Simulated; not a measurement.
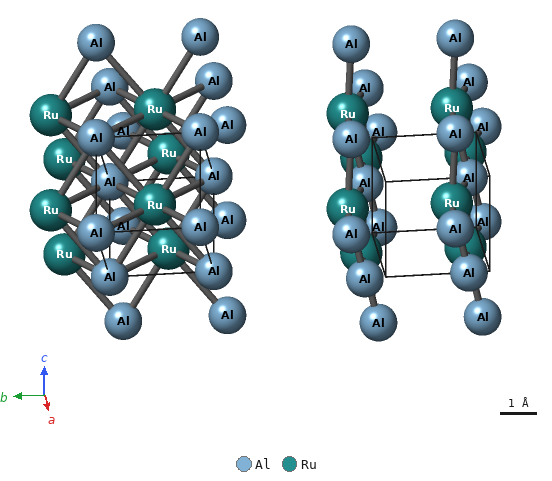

Two geometries of a crystal of AlRu (set up in Pm), drawn at one scale. One is the start of a relaxation, the other its converged end. The picture is a ball-and-stick view of the cell of the calculation, repeated 2 × 2 × 2 with one cell outlined, seen from a free direction.

Computed with an electronic-structure code, DFT PBEsol, scalar-relativistic, plane waves, PAW. Set-up: plane-wave cutoff 420 eV; k-point mesh 12 × 12 × 12; occupations gaussian; smearing width 0.15 eV; no spin polarisation; atoms relaxed in a fixed cell; force threshold 0.01 eV/Å; at most 80 steps.

Q: Which of the two is the end point?

A: The left one is the relaxed one. The energy falls by 2074 meV per atom in 4 accepted moves (5 points after the start). The largest force component goes from 3.3 to 0.0017 eV/Å. 1 step only repeated the SCF at the same geometry. The largest moves, 0.60 Å, are those of Al and Ru atoms. Largest moves by element: Al 0.60 Å, Ru 0.60 Å. The cell doesn't change. Near-neighbour distances that change, for instance: Al–Ru 3.434 → 2.578 Å, Al–Ru 3.393 → 2.578 Å, Al–Ru 2.092 → 2.577 Å, Al–Ru 2.157 → 2.578 Å. New near contacts form, among them: Al–Ru (3.39 → 2.58 Å), Al–Ru (3.43 → 2.58 Å). Bond angles that change, for instance: Ru–Al–Ru 164.3° → 109.5°, Al–Ru–Al 164.3° → 109.5°, Ru–Al–Ru 90.7° → 70.5°. The space group (tolerance 0.01 Å) goes from Pm (No. 6) to Pm-3m (No. 221). Cost: 71 s on 2 threads of Arm Neoverse V2, on a shared host, peak memory 0.66 GiB.
